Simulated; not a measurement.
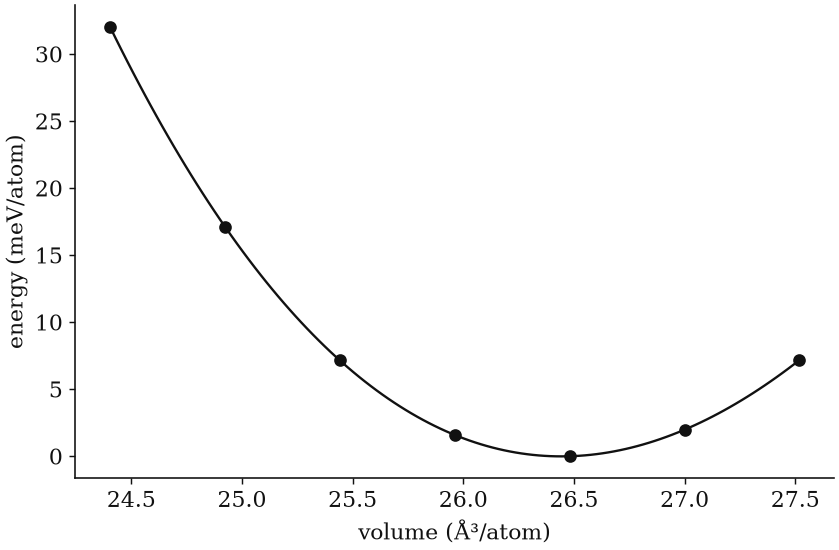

Plotted: energy against volume for YSn₃, space group Pm-3m (No. 221).

The given structure:
```yaml
crystal:
  lattice:
    - [4.70033, 0.00000, 0.00000]
    - [0.00000, 4.70033, 0.00000]
    - [0.00000, 0.00000, 4.70033]
  atoms:
    - { symbol: Sn, position: [0.00000, 0.50000, 0.50000] }
    - { symbol: Sn, position: [0.50000, 0.00000, 0.50000] }
    - { symbol: Sn, position: [0.50000, 0.50000, 0.00000] }
    - { symbol: Y, position: [0.00000, 0.00000, 0.00000] }
```

Method: plane-wave DFT, no spin polarisation; energies at scaled volumes of the given cell, shape and fractions fixed, counted from the fit's minimum, third-order Birch-Murnaghan fit. Level: PBE.

k mesh 6×6×6; occupations Fermi–Dirac; smearing width 0.05 eV; potentials built-in PAW; wave cutoff 420 eV; density cutoff 1680 eV.

This calculation gives: equilibrium volume 26.44 Å³/atom and bulk modulus 56.5 GPa.

Now Sn is replaced by In on all its sites, which gives YIn₃ in the same structure. What happens?

The equilibrium volume falls from 26.44 to 25.18 Å³/atom (−4.8 %) and the bulk modulus falls from 56.5 to 53.1 GPa (−6.0 %).

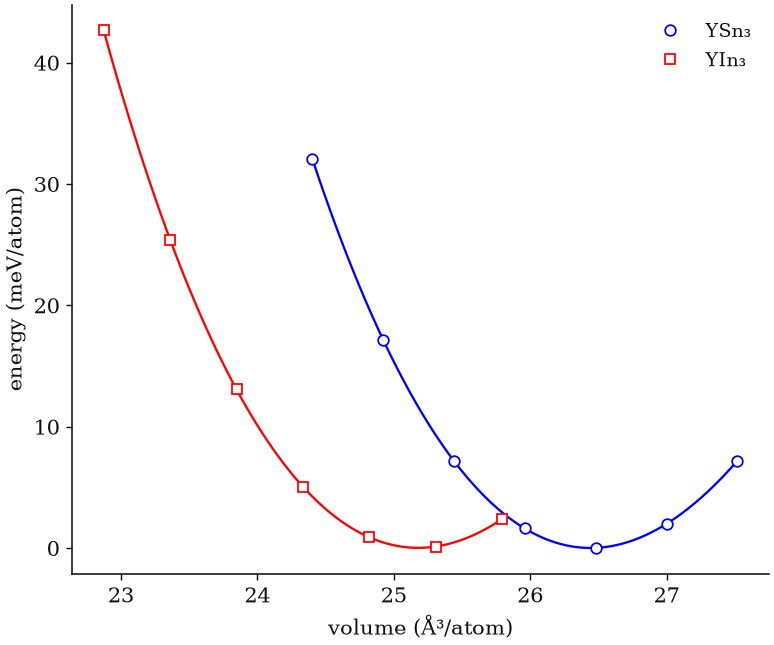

The two results together.

V0 and the bulk modulus come from third-order Birch–Murnaghan fits.

Timing: of two timed runs behind this (PBE equation of state; inputs of 4 atoms), the shorter needed 9.9 s of wall time and the longer 26 s, on 1 to 2 threads of Intel Xeon at 2.3 GHz or Intel Xeon at 2.8 GHz (Skylake/Cascade Lake). The hosts were shared with other jobs. The program was a development build.
